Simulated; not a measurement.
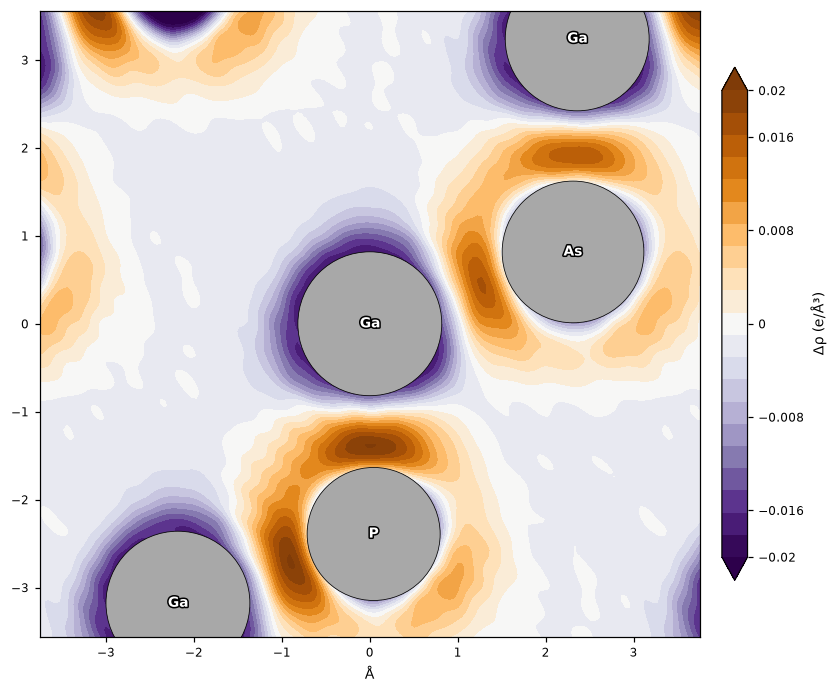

Ga₂AsP. Difference of the valence pseudo-densities of two functionals at the same geometry, on the (101̄) plane of the calculation cell: one of LDA and r2SCAN less the other.

Both computed with an electronic-structure code (plane waves, PAW), on the same k-point mesh. Grey discs cover the atomic cores.

Question: Which was subtracted from which, and what does the map show?

Answer: It is r2SCAN less LDA. Against LDA, r2SCAN gives less density around Ga (−0.010 e/Å³ on average at 1.0 Å from the nucleus), more density around P (+0.009 e/Å³ on average at 0.9 Å from the nucleus), more density around As (+0.005 e/Å³ on average at 1.0 Å from the nucleus) and a change of +0.015 e/Å³ at the midpoint of Ga–P and +0.014 e/Å³ at the midpoint of Ga–As.

Wall times with 4 atoms in the input: LDA single point, 8.7 s; r2SCAN single point, 22 s. They ran on 2 threads of Arm Neoverse V2. Each time covers all that its run computed. The hosts were shared with other jobs. The program was a development build.
